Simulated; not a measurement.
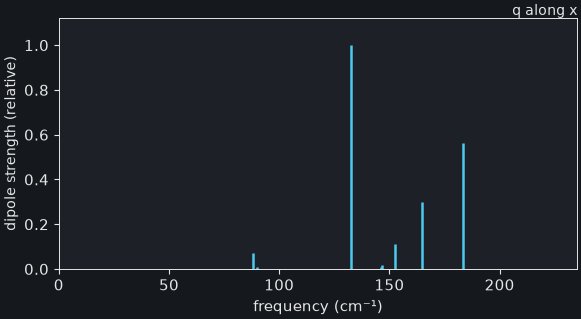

The plot gives the computed polar optical modes, transverse and longitudinal, approaching the zone centre along x for ZnSe₂, space group Pa-3 (No. 205). The spectrum is scaled to its strongest line.

Starting cell:
```
CELL_PARAMETERS angstrom
6.23885 0.00000 0.00000
0.00000 6.23885 0.00000
0.00000 0.00000 6.23885
ATOMIC_POSITIONS crystal
Zn 0.50000 0.50000 0.00000
Zn 0.50000 0.00000 0.50000
Zn 0.00000 0.50000 0.50000
Zn 0.00000 0.00000 0.00000
Se 0.10997 0.89003 0.39003
Se 0.89003 0.39003 0.10997
Se 0.39003 0.10997 0.89003
Se 0.60997 0.60997 0.60997
Se 0.89003 0.10997 0.60997
Se 0.10997 0.60997 0.89003
Se 0.60997 0.89003 0.10997
Se 0.39003 0.39003 0.39003
```

Computed with an electronic-structure code: optical phonons of an insulator on the approach to the zone centre along x, y and z with the field of polar modes, imaginary frequencies are negative; plane waves with PAW datasets. Level: PBEsol, no spin polarisation.

- wave cutoff: 420 eV
- k mesh: 4×4×4
- occupations: fixed
- pressure: 0 GPa

**Which of the stronger lines are transverse and which longitudinal?**

The transverse (TO, twofold) lines lie at 88.1, 132.5 and 164.8 and the longitudinal (LO) ones at 152.6 and 183.2 cm⁻¹, the same along x, y and z by the cubic symmetry.

Limits of the calculation: response not fully shown to be converged on the k mesh.

Time and hardware: the PBEsol phonon run behind this took 6 min of wall time on 4 threads of Intel Xeon at 2.7 GHz, with a peak memory of 4.1 GiB. Command: `dft run input.yaml --threads 4 --pin off --max-ram 12288MiB --backend cpu --events-out ev --progress --plain --runs-dir out`. The host was shared, so the time is rough. The program was a development build.
